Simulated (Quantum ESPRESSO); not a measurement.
Zr2Ir: band-structure run (part 1 of 2)

System: Zr2Ir (6 atoms in the cell).
Method: Kohn-Sham DFT of a periodic cell, PBE, SSSP 1.3 efficiency PBE, no spin polarisation (Quantum ESPRESSO 7.5).

The structure derives from a Materials Project entry.

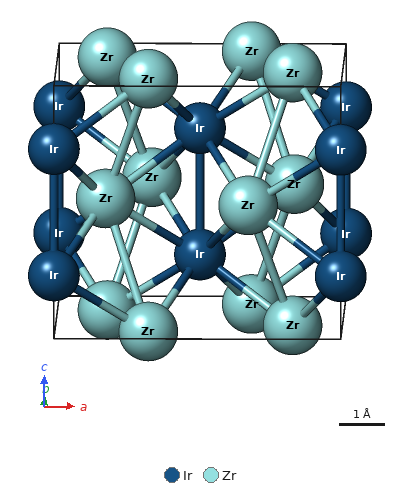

**Figure 1.** The input geometry (ball-and-stick view of the cell 2 times as large as that of the calculation, set on its symmetry axes, seen at an oblique angle).

## Input file
```
&CONTROL
  calculation = 'scf'
  prefix = 'pwscf'
  outdir = './tmp'
  pseudo_dir = './pseudo'
  tprnfor = .true.
  tstress = .true.
  disk_io = 'low'
/
&SYSTEM
  ibrav = 0
  nat = 6
  ntyp = 2
  ecutwfc = 55
  ecutrho = 440
  nbnd = 51
  occupations = 'smearing'
  smearing = 'fd'
  degauss = 0.00367493
/
&ELECTRONS
  conv_thr = 1.2d-09
  electron_maxstep = 120
  mixing_beta = 0.5
/
ATOMIC_SPECIES
Ir   192.2170 Ir_pbe_v1.2.uspp.F.UPF
Zr    91.2240 Zr_pbe_v1.uspp.F.UPF
CELL_PARAMETERS angstrom
  -3.2508875500    3.2508875500    2.8968374800
   3.2508875500   -3.2508875500    2.8968374800
   3.2508875500    3.2508875500   -2.8968374800
ATOMIC_POSITIONS angstrom
Ir     0.0000000000    0.0000000000    1.4484187400
Ir     0.0000000000    0.0000000000    4.3452562200
Zr     2.1197473386    1.1311402114    0.0000000000
Zr     1.1311402114    2.1197473386    2.8968374800
Zr     2.1197473386   -1.1311402114    2.8968374800
Zr     1.1311402114    4.3820277614    0.0000000000
K_POINTS automatic
6 6 6 0 0 0
```

## File bands.in
```
&CONTROL
  calculation = 'bands'
  prefix = 'pwscf'
  outdir = './tmp'
  pseudo_dir = './pseudo'
  disk_io = 'low'
  verbosity = 'high'
/
&SYSTEM
  ibrav = 0
  nat = 6
  ntyp = 2
  ecutwfc = 55
  ecutrho = 440
  nbnd = 51
  occupations = 'smearing'
  smearing = 'fd'
  degauss = 0.00367493
/
&ELECTRONS
  conv_thr = 1d-08
  electron_maxstep = 120
  mixing_beta = 0.5
  diago_full_acc = .true.
/
ATOMIC_SPECIES
Ir   192.2170 Ir_pbe_v1.2.uspp.F.UPF
Zr    91.2240 Zr_pbe_v1.uspp.F.UPF
CELL_PARAMETERS angstrom
  -3.2508875500    3.2508875500    2.8968374800
   3.2508875500   -3.2508875500    2.8968374800
   3.2508875500    3.2508875500   -2.8968374800
ATOMIC_POSITIONS angstrom
Ir     0.0000000000    0.0000000000    1.4484187400
Ir     0.0000000000    0.0000000000    4.3452562200
Zr     2.1197473386    1.1311402114    0.0000000000
Zr     1.1311402114    2.1197473386    2.8968374800
Zr     2.1197473386   -1.1311402114    2.8968374800
Zr     1.1311402114    4.3820277614    0.0000000000
K_POINTS crystal
60
 0.0000000000  0.0000000000  0.0000000000 1
 0.0000000000  0.0000000000  0.0833333333 1
 0.0000000000  0.0000000000  0.1666666667 1
 0.0000000000  0.0000000000  0.2500000000 1
 0.0000000000  0.0000000000  0.3333333333 1
 0.0000000000  0.0000000000  0.4166666667 1
 0.0000000000  0.0000000000  0.5000000000 1
-0.0833333333  0.0833333333  0.5000000000 1
-0.1666666667  0.1666666667  0.5000000000 1
-0.2500000000  0.2500000000  0.5000000000 1
-0.3333333333  0.3333333333  0.5000000000 1
-0.4166666667  0.4166666667  0.5000000000 1
-0.5000000000  0.5000000000  0.5000000000 1
-0.4444444444  0.4444444444  0.4444444444 1
-0.3888888889  0.3888888889  0.3888888889 1
-0.3333333333  0.3333333333  0.3333333333 1
-0.2777777778  0.2777777778  0.2777777778 1
-0.2222222222  0.2222222222  0.2222222222 1
-0.1666666667  0.1666666667  0.1666666667 1
-0.1111111111  0.1111111111  0.1111111111 1
-0.0555555556  0.0555555556  0.0555555556 1
 0.0000000000  0.0000000000  0.0000000000 1
 0.0448510908  0.0448510908 -0.0448510908 1
 0.0897021816  0.0897021816 -0.0897021816 1
 0.1345532724  0.1345532724 -0.1345532724 1
 0.1794043632  0.1794043632 -0.1794043632 1
 0.2242554540  0.2242554540 -0.2242554540 1
 0.2691065448  0.2691065448 -0.2691065448 1
 0.3139576356  0.3139576356 -0.3139576356 1
 0.3588087264  0.3588087264 -0.3588087264 1
 0.4036598172  0.4036598172 -0.4036598172 1
 0.4485109080  0.4485109080 -0.4485109080 1
 0.4236970445  0.4236970445 -0.3611970445 1
 0.3988831810  0.3988831810 -0.2738831810 1
 0.3740693175  0.3740693175 -0.1865693175 1
 0.3492554540  0.3492554540 -0.0992554540 1
 0.3244415905  0.3244415905 -0.0119415905 1
 0.2996277270  0.2996277270  0.0753722730 1
 0.2748138635  0.2748138635  0.1626861365 1
 0.2500000000  0.2500000000  0.2500000000 1
 0.2000000000  0.3000000000  0.2000000000 1
 0.1500000000  0.3500000000  0.1500000000 1
 0.1000000000  0.4000000000  0.1000000000 1
 0.0500000000  0.4500000000  0.0500000000 1
 0.0000000000  0.5000000000  0.0000000000 1
-0.0640729869  0.5073555846  0.0640729869 1
-0.1281459737  0.5147111691  0.1281459737 1
-0.1922189606  0.5220667537  0.1922189606 1
-0.2562919474  0.5294223383  0.2562919474 1
-0.3203649343  0.5367779229  0.3203649343 1
-0.3844379211  0.5441335074  0.3844379211 1
-0.4485109080  0.5514890920  0.4485109080 1
-0.5000000000  0.5000000000  0.5000000000 1
 0.0000000000  0.0000000000  0.5000000000 1
 0.0416666667  0.0416666667  0.4583333333 1
 0.0833333333  0.0833333333  0.4166666667 1
 0.1250000000  0.1250000000  0.3750000000 1
 0.1666666667  0.1666666667  0.3333333333 1
 0.2083333333  0.2083333333  0.2916666667 1
 0.2500000000  0.2500000000  0.2500000000 1
```

Command:
```bash
OMP_NUM_THREADS=1 mpirun -n 2 pw.x -nk 2 -in pw.in > pw.out
OMP_NUM_THREADS=1 mpirun -n 2 pw.x -nk 2 -in bands.in > bands.out
```

## Output
```
This program is part of the open-source Quantum ESPRESSO suite
     for quantum simulation of materials; please cite
         "P. Giannozzi et al., J. Phys.:Condens. Matter 21 395502 (2009);
         "P. Giannozzi et al., J. Phys.:Condens. Matter 29 465901 (2017);
         "P. Giannozzi et al., J. Chem. Phys. 152 154105 (2020);
          URL
     in publications or presentations arising from this work. More details at

     Message from routine setup:
     using ibrav=0 with symmetry is DISCOURAGED, use correct ibrav instead

     K-points division:     npool     =       2
     Subspace diagonalization in iterative solution of the eigenvalue problem:
     a serial algorithm will be used

     G-vector sticks info
     --------------------
     sticks:   dense  smooth     PW     G-vecs:    dense   smooth      PW
     Sum        3335    1657    529               128689    45433    8123

     Using Slab Decomposition

     bravais-lattice index     =            0
     lattice parameter (alat)  =      10.2687  a.u.
     unit-cell volume          =     826.3892 (a.u.)^3
     number of atoms/cell      =            6
     number of atomic types    =            2
     number of electrons       =        78.00
     number of Kohn-Sham states=           51
     kinetic-energy cutoff     =      55.0000  Ry
     charge density cutoff     =     440.0000  Ry
     scf convergence threshold =      1.2E-09
     mixing beta               =       0.5000
     number of iterations used =            8  plain     mixing
     Exchange-correlation= SLA  PW   PBE  PBE
                           (   1   4   3   4   0   0   0)

     celldm(1)=  10.268746  celldm(2)=   0.000000  celldm(3)=   0.000000
     celldm(4)=   0.000000  celldm(5)=   0.000000  celldm(6)=   0.000000

     crystal axes: (cart. coord. in units of alat)
               a(1) = (  -0.598251   0.598251   0.533096 )
               a(2) = (   0.598251  -0.598251   0.533096 )
               a(3) = (   0.598251   0.598251  -0.533096 )

     reciprocal axes: (cart. coord. in units 2 pi/alat)
               b(1) = ( -0.000000  0.835770  0.937917 )
               b(2) = (  0.835770 -0.000000  0.937917 )
               b(3) = (  0.835770  0.835770  0.000000 )

     PseudoPot. # 1 for Ir read from file:
     Ir_pbe_v1.2.uspp.F.UPF
     Pseudo is Ultrasoft + core correction, Zval = 15.0
     Generated by new atomic code, or converted to UPF format
     Using radial grid of  983 points,  7 beta functions with:
                l(1) =   0
                l(2) =   0
                l(3) =   1
                l(4) =   1
                l(5) =   1
                l(6) =   2
                l(7) =   2
     Q(r) pseudized with  8 coefficients,  rinner =    1.400   1.400   1.400
                                                       1.400   1.400

     PseudoPot. # 2 for Zr read from file:
     Zr_pbe_v1.uspp.F.UPF
     Pseudo is Ultrasoft + core correction, Zval = 12.0
     Generated by new atomic code, or converted to UPF format
     Using radial grid of  887 points,  6 beta functions with:
                l(1) =   0
                l(2) =   0
                l(3) =   1
                l(4) =   1
                l(5) =   2
                l(6) =   2
     Q(r) pseudized with  6 coefficients,  rinner =    1.200   1.200   1.200
                                                       1.200   1.200

     atomic species   valence    mass     pseudopotential
     Ir               15.00   192.21700     Ir( 1.00)
     Zr               12.00    91.22400     Zr( 1.00)

     16 Sym. Ops., with inversion, found ( 8 have fractional translation)

   Cartesian axes

     site n.     atom                  positions (alat units)
         1        Ir     tau(   1) = (   0.0000000   0.0000000   0.2665481  )
         2        Ir     tau(   2) = (   0.0000000   0.0000000   0.7996443  )
         3        Zr     tau(   3) = (   0.3900907   0.2081603   0.0000000  )
         4        Zr     tau(   4) = (   0.2081603   0.3900907   0.5330962  )
         5        Zr     tau(   5) = (   0.3900907  -0.2081603   0.5330962  )
         6        Zr     tau(   6) = (   0.2081603   0.8064113   0.0000000  )

     number of k points=    30  Fermi-Dirac smearing, width (Ry)=  0.0037
                       cart. coord. in units 2pi/alat
        k(    1) = (   0.0000000   0.0000000   0.0000000), wk =   0.0092593
        k(    2) = (   0.1392949   0.1392949   0.0000000), wk =   0.0370370
        k(    3) = (   0.2785899   0.2785899   0.0000000), wk =   0.0370370
        k(    4) = (  -0.4178848  -0.4178848   0.0000000), wk =   0.0185185
        k(    5) = (   0.1392949  -0.0000000   0.1563195), wk =   0.0740741
        k(    6) = (   0.2785899   0.1392949   0.1563195), wk =   0.1481481
        k(    7) = (   0.4178848   0.2785899   0.1563195), wk =   0.1481481
        k(    8) = (   0.2785899  -0.0000000   0.3126390), wk =   0.0740741
        k(    9) = (   0.4178848   0.1392949   0.3126390), wk =   0.1481481
        k(   10) = (   0.5571798   0.2785899   0.3126390), wk =   0.0740741
        k(   11) = (   0.1392949  -0.1392949   0.3126390), wk =   0.0740741
        k(   12) = (  -0.4178848   0.0000000  -0.4689585), wk =   0.0370370
        k(   13) = (  -0.2785899   0.1392949  -0.4689585), wk =   0.1481481
        k(   14) = (   0.2785899   0.2785899   0.3126390), wk =   0.0740741
        k(   15) = (   0.4178848   0.4178848   0.3126390), wk =   0.0370370
        k(   16) = (   0.0000000   0.0000000   0.3126390), wk =   0.0185185
        k(   17) = (   0.4178848   0.2785899   0.4689585), wk =   0.0740741
        k(   18) = (  -0.0000000  -0.1392949   0.4689585), wk =   0.0740741
        k(   19) = (  -0.8357697  -0.2785899  -0.3126390), wk =   0.0740741
        k(   20) = (  -0.6964747  -0.1392949  -0.3126390), wk =   0.0740741
        k(   21) = (  -0.0000000   0.4178848  -0.1563195), wk =   0.0740741
        k(   22) = (  -0.6964747  -0.2785899  -0.1563195), wk =   0.1481481
        k(   23) = (   0.0000000   0.2785899   0.0000000), wk =   0.0370370
        k(   24) = (   0.1392949   0.4178848   0.0000000), wk =   0.0740741
        k(   25) = (  -0.5571798  -0.2785899   0.0000000), wk =   0.0370370
        k(   26) = (  -0.0000000  -0.0000000   0.6252780), wk =   0.0185185
        k(   27) = (  -0.8357697  -0.1392949  -0.1563195), wk =   0.0740741
        k(   28) = (  -0.0000000   0.5571798  -0.0000000), wk =   0.0370370
        k(   29) = (  -0.6964747  -0.1392949  -0.0000000), wk =   0.0370370
        k(   30) = (  -0.8357697  -0.8357697  -0.9379170), wk =   0.0092593

     Dense  grid:   128689 G-vectors     FFT dimensions: (  72,  72,  72)

     Smooth grid:    45433 G-vectors     FFT dimensions: (  50,  50,  50)

     Initial potential from superposition of free atoms

     starting charge      76.9913, renormalised to      78.0000

     negative rho (up, down):  9.728E-01 0.000E+00
     Starting wfcs are   76 randomized atomic wfcs

     Self-consistent Calculation

     iteration #  1     ecut=    55.00 Ry     beta= 0.50
     Davidson diagonalization with overlap
     ethr =  1.00E-02,  avg # of iterations =  2.0

     negative rho (up, down):  8.515E-01 0.000E+00

     total energy              =    -758.59369349 Ry
     estimated scf accuracy    <       3.80986375 Ry

     iteration #  2     ecut=    55.00 Ry     beta= 0.50
     Davidson diagonalization with overlap
     ethr =  4.88E-03,  avg # of iterations =  3.1

     negative rho (up, down):  8.845E-01 0.000E+00

     total energy              =    -759.40573498 Ry
     estimated scf accuracy    <      10.45983733 Ry

     iteration #  3     ecut=    55.00 Ry     beta= 0.50
     Davidson diagonalization with overlap
     ethr =  4.88E-03,  avg # of iterations =  2.0

     negative rho (up, down):  8.847E-01 0.000E+00

     total energy              =    -760.39651218 Ry
     estimated scf accuracy    <       0.26275836 Ry

     iteration #  4     ecut=    55.00 Ry     beta= 0.50
     Davidson diagonalization with overlap
     ethr =  3.37E-04,  avg # of iterations =  3.7

     negative rho (up, down):  8.756E-01 0.000E+00

     total energy              =    -760.46347085 Ry
     estimated scf accuracy    <       0.07775898 Ry

     iteration #  5     ecut=    55.00 Ry     beta= 0.50
     Davidson diagonalization with overlap
     ethr =  9.97E-05,  avg # of iterations =  1.8

     negative rho (up, down):  8.748E-01 0.000E+00

     total energy              =    -760.47201860 Ry
     estimated scf accuracy    <       0.00095172 Ry

     iteration #  6     ecut=    55.00 Ry     beta= 0.50
     Davidson diagonalization with overlap
     ethr =  1.22E-06,  avg # of iterations =  6.9

     negative rho (up, down):  8.751E-01 0.000E+00

     total energy              =    -760.47246314 Ry
     estimated scf accuracy    <       0.00143197 Ry

     iteration #  7     ecut=    55.00 Ry     beta= 0.50
     Davidson diagonalization with overlap
     ethr =  1.22E-06,  avg # of iterations =  2.0

     negative rho (up, down):  8.751E-01 0.000E+00

     total energy              =    -760.47264648 Ry
     estimated scf accuracy    <       0.00000246 Ry

     iteration #  8     ecut=    55.00 Ry     beta= 0.50
     Davidson diagonalization with overlap
     ethr =  3.16E-09,  avg # of iterations =  4.8

     negative rho (up, down):  8.752E-01 0.000E+00

     total energy              =    -760.47264950 Ry
     estimated scf accuracy    <       0.00000230 Ry

     iteration #  9     ecut=    55.00 Ry     beta= 0.50
     Davidson diagonalization with overlap
     ethr =  2.95E-09,  avg # of iterations =  2.6

     negative rho (up, down):  8.752E-01 0.000E+00

     total energy              =    -760.47264995 Ry
     estimated scf accuracy    <       0.00000132 Ry

     iteration # 10     ecut=    55.00 Ry     beta= 0.50
     Davidson diagonalization with overlap
     ethr =  1.70E-09,  avg # of iterations =  1.5

     negative rho (up, down):  8.752E-01 0.000E+00

     total energy              =    -760.47265011 Ry
     estimated scf accuracy    <          4.6E-09 Ry

     iteration # 11     ecut=    55.00 Ry     beta= 0.50
     Davidson diagonalization with overlap
     ethr =  5.89E-12,  avg # of iterations =  4.4

     negative rho (up, down):  8.751E-01 0.000E+00

     End of self-consistent calculation

          k = 0.0000 0.0000 0.0000 (  5665 PWs)   bands (ev):

   -32.7910 -32.6554 -32.6554 -32.6172 -32.6172 -32.5750 -32.5397 -32.4770
   -32.4230 -32.4230 -10.8016 -10.6918 -10.6918 -10.6477 -10.6477 -10.5907
   -10.5843 -10.3939 -10.3867 -10.3014 -10.3014 -10.2864   9.0288  11.3089
    11.7107  11.7107  11.7402  12.6865  13.0637  13.0973  13.3121  14.1694
    14.1694  14.9327  15.6691  15.6691  16.0829  16.7451  16.7451  16.8311
    16.8529  16.8529  16.9809  17.7454  17.7565  17.9104  18.0362  19.0130
    19.0130  19.9240  20.7917

          k = 0.1393 0.1393 0.0000 (  5673 PWs)   bands (ev):

   -32.8020 -32.7042 -32.6503 -32.6173 -32.6169 -32.5750 -32.5119 -32.4649
   -32.4168 -32.4128 -10.7842 -10.7032 -10.6978 -10.6888 -10.6409 -10.5653
   -10.5322 -10.4153 -10.3794 -10.3475 -10.3034 -10.2894   9.2607  11.3209
    11.7465  11.8533  11.8624  12.6396  13.0581  13.1000  13.1011  14.2140
    14.4305  14.8287  15.4826  15.8256  16.0523  16.1778  16.4876  16.4970
    16.7016  16.9013  17.1827  17.7126  17.7940  18.2188  18.3819  18.7875
    19.0477  20.3057  20.3131

          k = 0.2786 0.2786 0.0000 (  5688 PWs)   bands (ev):

   -32.8210 -32.7648 -32.6423 -32.6173 -32.6164 -32.5749 -32.4928 -32.4592
   -32.4046 -32.3744 -10.7338 -10.7239 -10.7097 -10.7035 -10.6133 -10.5276
   -10.5207 -10.4767 -10.4171 -10.3492 -10.3172 -10.2990   9.8001  11.4229
    11.7934  12.1094  12.1868  12.5877  12.7732  13.1622  13.1716  14.0649
    14.2698  14.7017  15.3217  15.5529  15.5905  15.9856  16.4512  16.5666
    16.6085  16.6497  17.0660  17.7747  17.8390  18.6194  18.7314  19.1391
    19.1793  19.2961  20.4401

          k =-0.4179-0.4179 0.0000 (  5656 PWs)   bands (ev):

   -32.8296 -32.7882 -32.6391 -32.6173 -32.6160 -32.5748 -32.4850 -32.4628
   -32.3987 -32.3537 -10.7334 -10.7157 -10.7039 -10.6367 -10.6335 -10.5765
   -10.5366 -10.4976 -10.4121 -10.3291 -10.3272 -10.3115  10.1240  11.5081
    11.8475  12.2246  12.5035  12.5077  12.6891  13.2732  13.2885  13.3483
    14.2521  14.5313  15.2752  15.3906  15.7163  15.7408  16.5020  16.5631
    16.6632  16.7482  16.8780  17.8315  17.8527  18.5501  18.5878  19.2372
    19.2694  19.7352  20.1680

          k = 0.1393-0.0000 0.1563 (  5680 PWs)   bands (ev):

   -32.7831 -32.6750 -32.6656 -32.6299 -32.6276 -32.6040 -32.4946 -32.4667
   -32.4163 -32.4096 -10.8079 -10.7223 -10.7066 -10.6313 -10.6048 -10.5812
   -10.5537 -10.4012 -10.3869 -10.3387 -10.3084 -10.3041   9.3432  11.4825
    11.7683  11.8844  11.9406  12.5172  12.8410  13.1428  13.4700  14.0906
    14.1164  14.8404  15.4640  15.6979  15.8264  15.8720  16.0964  16.2021
    17.0443  17.1512  17.2980  17.6366  18.0828  18.1903  18.4421  19.0716
    19.4384  19.9044  20.6573

          k = 0.2786 0.1393 0.1563 (  5695 PWs)   bands (ev):
```

Time and hardware: the PBE band structure behind this (6 atoms in its input) took 5 min on 2 MPI ranks of Arm Neoverse V2. The host was shared, so the time is rough.
